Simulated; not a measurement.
# AlN: 7 runs along one coordinate

System: AlN (Pna2₁, 8 atoms in the cell).
Method: DFT r2SCAN, scalar-relativistic, plane waves, PAW, no spin polarisation.

The 7 runs differ only in the geometry, by a shift of atoms along one path in a fixed cell. The shift s is measured from run 4: Al1 moves along the Cartesian direction (−1.00, 0.00, 0.00), and Al2, Al3, Al4, N5, N6, N7 and N8 with it in fixed proportion. The structure derives from an entry of the Crystallography Open Database.

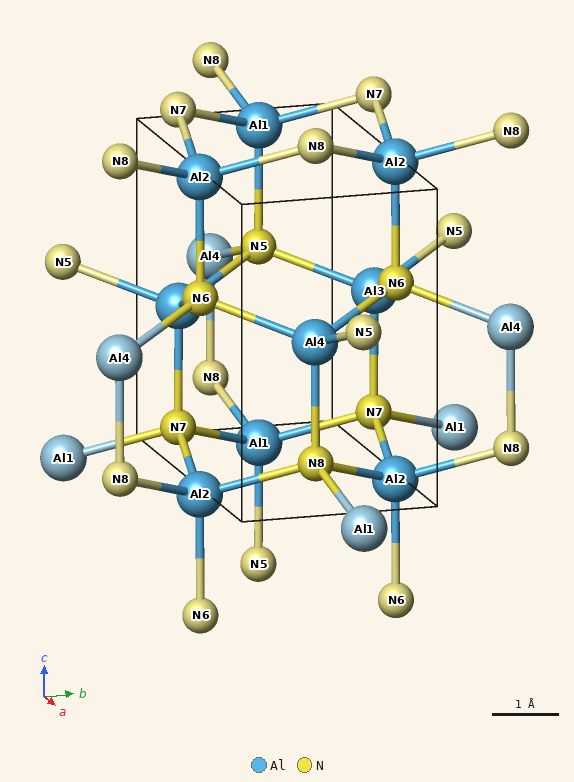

Figure 1. The structure of run 4 (ball-and-stick view of the cell of the calculation, set on other vectors, seen slightly off an axis; neighbours outside the cell are drawn fainter; atoms are numbered from 1 in the order of the input). An atom can appear more than once, as a periodic image.

## Input of run 4
```yaml
crystal:
  lattice:
    - [-3.1066653462, 0.0, 0.0]
    - [0.0, 0.0, -4.9784048411]
    - [0.0, -5.3809022217, 0.0]
  atoms:
    - { symbol: Al, position: [0.5362124617, 0.998307098, 0.1666666667] }
    - { symbol: Al, position: [-0.0362124617, 0.998307098, 0.6666666667] }
    - { symbol: Al, position: [0.0362124617, 0.498307098, 0.3333333333] }
    - { symbol: Al, position: [0.4637875383, 0.498307098, 0.8333333333] }
    - { symbol: "N", position: [0.5325833269, 0.616692902, 0.1666666667] }
    - { symbol: "N", position: [-0.0325833269, 0.616692902, 0.6666666667] }
    - { symbol: "N", position: [0.0325833269, 0.116692902, 0.3333333333] }
    - { symbol: "N", position: [0.4674166731, 0.116692902, 0.8333333333] }
basis:
  ecutwfc: 500
kpoints:
  mp_grid: { grid: [8, 6, 4] }
hamiltonian:
  xc: r2scan
scf:
  occupations: { method: gaussian, width: 0.05 }
output:
  forces: true
  stress: true
  eigenvalues: true
```

Command:
```bash
dft run input.yaml --threads 2 --pin off --max-ram 5120MiB --backend cpu --events-out ev --progress --plain --runs-dir out
```

Lattice vectors (Å) and fractional positions of run 4:
```
  -3.106665    0.000000    0.000000
   0.000000    0.000000   -4.978405
   0.000000   -5.380902    0.000000
Al  0.536212  0.998307  0.166667
Al -0.036212  0.998307  0.666667
Al  0.036212  0.498307  0.333333
Al  0.463788  0.498307  0.833333
N   0.532583  0.616693  0.166667
N  -0.032583  0.616693  0.666667
N   0.032583  0.116693  0.333333
N   0.467417  0.116693  0.833333
```

Run 2 differs from it as follows:
```diff
-    - { symbol: Al, position: [0.5362124617, 0.998307098, 0.1666666667] }
-    - { symbol: Al, position: [-0.0362124617, 0.998307098, 0.6666666667] }
-    - { symbol: Al, position: [0.0362124617, 0.498307098, 0.3333333333] }
-    - { symbol: Al, position: [0.4637875383, 0.498307098, 0.8333333333] }
-    - { symbol: "N", position: [0.5325833269, 0.616692902, 0.1666666667] }
-    - { symbol: "N", position: [-0.0325833269, 0.616692902, 0.6666666667] }
-    - { symbol: "N", position: [0.0325833269, 0.116692902, 0.3333333333] }
-    - { symbol: "N", position: [0.4674166731, 0.116692902, 0.8333333333] }
+    - { symbol: Al, position: [0.4517167177, 0.998307098, 0.1666666667] }
+    - { symbol: Al, position: [0.0482832823, 0.998307098, 0.6666666667] }
+    - { symbol: Al, position: [-0.0482832823, 0.498307098, 0.3333333333] }
+    - { symbol: Al, position: [0.5482832823, 0.498307098, 0.8333333333] }
+    - { symbol: "N", position: [0.4565555641, 0.616692902, 0.1666666667] }
+    - { symbol: "N", position: [0.0434444359, 0.616692902, 0.6666666667] }
+    - { symbol: "N", position: [-0.0434444359, 0.116692902, 0.3333333333] }
+    - { symbol: "N", position: [0.5434444359, 0.116692902, 0.8333333333] }
```

## Results, with one run withheld

| run | shift s of Al1 (Å) | free energy per atom, from the lowest run given (meV) | pressure (GPa) | gap on the mesh (eV) | force along the path (eV/Å) |
| --- | --- | --- | --- | --- | --- |
| 1 | −0.4125 | 163.41 | −2.56 | 4.21 | 9.097 |
| 2 | −0.2625 | ? | ? | ? | ? |
| 3 | −0.0375 | 0.00 | −0.19 | 4.85 | −2.343 |
| 4 | 0.0000 | 13.73 | −0.43 | 4.81 | −3.517 |
| 5 | 0.0750 | 57.68 | −1.14 | 4.69 | −5.852 |
| 6 | 0.1125 | 87.79 | −1.58 | 4.57 | −6.988 |
| 7 | 0.1500 | 123.12 | −2.06 | 4.40 | −8.079 |

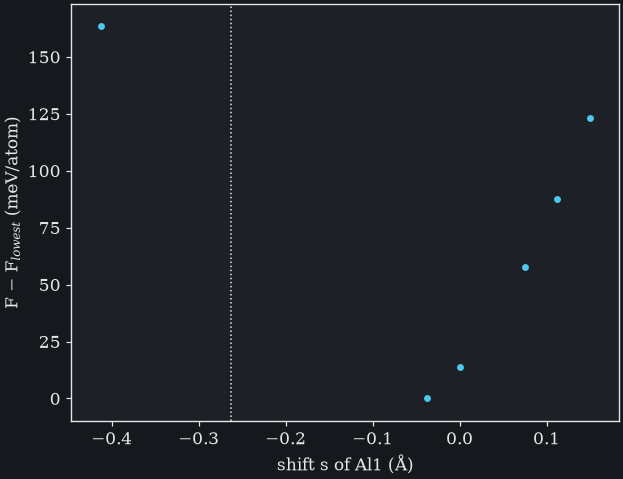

Figure 2. Free energy per atom of the runs given; the dotted line marks run 2.

What should run 2 give?

A cubic polynomial in the coordinate, fitted to the 6 runs given, misses them by at most 0.06 meV per atom. With x = s + 0.0187, it reads F = 6.2139 + 368.91 x + 1930.6 x² − 50.5 x³ (meV per atom). At run 2 it gives 31.76 meV per atom, and the run itself gives 32.97. The slope of the fit gives a force −dF/ds of 4.652 eV/Å along the path (summed over the atoms that move), and the printed forces give 4.690 eV/Å. The fit has its minimum at s = −0.1139 Å. The gap on the mesh lies between 4.21 eV (run 1) and 4.85 eV (run 3); run 2 has 4.76 eV. These are gaps of this functional on this mesh, which can miss the band edges; they aren't the measured gap.

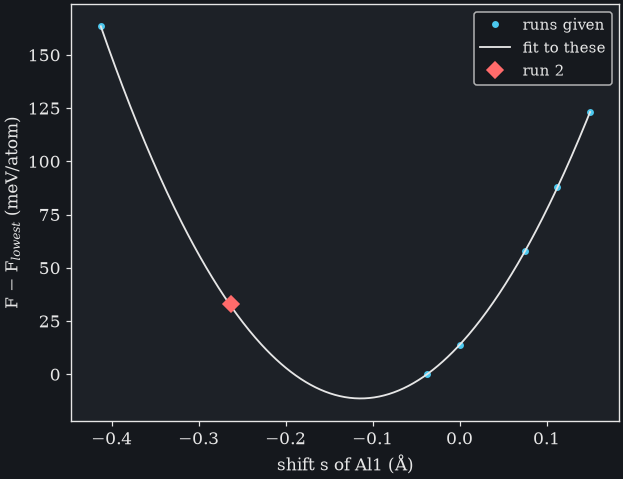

Figure 3. The fit and the withheld run.

## Output, shortened to warnings, some set-up lines, iterations and results (run 2)
```
Basis set: ecut = 500 eV, 2159 PW (Γ), exchange–correlation on 96×160×160 points (64 copies of the dense FFT grid, shifted against one another)
Symmetry: 4 space group operations
k-points: 60 of 192 (time reversal used)
Initial density: superposition of atomic densities (neutral atoms: chi_scale 0, normalization atom), corrected by the library's trained network
[...]
SCF iter   1: F=—  HF=-3713.305519 eV  |F-HF|=—  |Δ(HF+E_count)|=         —  Δρ=6.65e-3  dr2=3.63e-2  dr2_τ=6.16e-1  ethr=1.77e-3  ⟨swp⟩=6.8  Hψ=8401  notcnv=0  defer=7
SCF iter   2: F=—  HF=-3713.589774 eV  |F-HF|=—  |Δ(HF+E_count)|=   2.84e-1  Δρ=4.50e-3  dr2=7.59e-3  dr2_τ=6.07e-4  ethr=1.14e-4  ⟨swp⟩=2.9  Hψ=3350  notcnv=0  defer=203
SCF iter   3: F=—  HF=-3713.589190 eV  |F-HF|=—  |Δ(HF+E_count)|=   5.84e-4  Δρ=7.28e-4  dr2=3.13e-4  dr2_τ=1.23e-4  ethr=2.37e-5  ⟨swp⟩=1.1  Hψ=1247  notcnv=0  defer=143
SCF iter   4: F=—  HF=-3713.589163 eV  |F-HF|=—  |Δ(HF+E_count)|=   2.61e-5  Δρ=1.94e-4  dr2=3.33e-5  dr2_τ=1.97e-6  ethr=9.79e-7  ⟨swp⟩=2.0  Hψ=2116  notcnv=0  defer=143
SCF iter   5: F=—  HF=-3713.589154 eV  |F-HF|=—  |Δ(HF+E_count)|=   9.62e-6  Δρ=4.07e-5  dr2=1.58e-6  dr2_τ=1.75e-7  ethr=1.04e-7  ⟨swp⟩=2.0  Hψ=2156  notcnv=0  defer=143
SCF iter   6: F=—  HF=-3713.589154 eV  |F-HF|=—  |Δ(HF+E_count)|=   1.33e-7  Δρ=1.90e-5  dr2=3.58e-7  dr2_τ=7.67e-9  ethr=4.93e-9  ⟨swp⟩=2.0  Hψ=2153  notcnv=0  defer=143
SCF iter   7: F=-3713.589154 eV  HF=-3713.589154 eV  |F-HF|=1.60e-8  |Δ(HF+E_count)|=   2.94e-8  Δρ=5.58e-6  dr2=3.06e-8  dr2_τ=7.87e-10  ethr=3.13e-10  ⟨swp⟩=9.3  Hψ=5893  …
SCF 1 converged in 7 iterations: F = -3713.589154 eV  dr2 = 3.06e-8
SCF converged after 7 iterations
Free energy (F): -3713.589154 eV
Harris-Foulkes:  -3713.589154 eV  (|F-HF|=1.60e-8)
Internal energy: -3713.589154 eV  (E = F + TS)
E sigma→0 (E₀):  -3713.589154 eV
Fermi energy:    9.331861 eV
--- Per-component energies (eV) ---
  E_band       = 47.438671
  E_kinetic    = 641.774329
  E_local      = -893.250859  (includes V_loc(G=0)·N_el)
  E_nonlocal   = 216.898537
  E_hartree    = 313.464391
  E_xc         = -395.369043
  E_vxc        = -476.610141  (∫ρ·V_xc dr)
  E_paw        = -2409.671801  (= ΣΔE_a)
  E_vpaw       = -93.890466  (= ΣTr[D̂ρ^β])
  E_aug_tail   = 0.000080  (compensation charges beyond the density's cutoff)
  E_vtau       = 25.593976  (kinetic-family band-sum trace: ∫τ·v_τ [+ j·A + Jᵃ·Aᵃ] dr)
  E_ewald      = -1187.076098
  E_core_change = -0.358691  (= ΣΔE_core)
  E_smearing   = -0.000000  (= −TS)
  E_closure    = -0.000000  (closes the sum)
  Σ components = -3713.589154   (vs F -3713.589154, Δ=0.00e0)
--- Forces (eV/Å), atoms counted from 1 ---
  atom   1  Al    -0.81621469     0.17239643    -0.03245197
  atom   2  Al     0.81621469     0.17239643    -0.03245197
  atom   3  Al    -0.81621469    -0.17239643    -0.03245197
  atom   4  Al     0.81621469    -0.17239643    -0.03245197
  atom   5  N     -0.39586387     0.19323280     0.03262910
  atom   6  N      0.39586387     0.19323280     0.03262910
  atom   7  N     -0.39586387    -0.19323280     0.03262910
  atom   8  N      0.39586387    -0.19323280     0.03262910
  max |Σ_I F_I| component: 7.09e-4 eV/Å
--- Stress (GPa, compression-positive) ---
       -2.069837       0.000000       0.000000
        0.000000       0.649570       0.000000
        0.000000       0.000000      -0.825402
  P = ⅓ Tr σ = -0.7486 GPa (-7.486 kbar)
```

Cost: 7 timed runs behind this (r2SCAN single point; inputs of 8 atoms) needed 5.1 to 5.7 s of wall time each (median 5.5 s), on 2 threads of Intel Xeon 6975P-C (Granite Rapids). The hosts were shared, and the program was a development build.
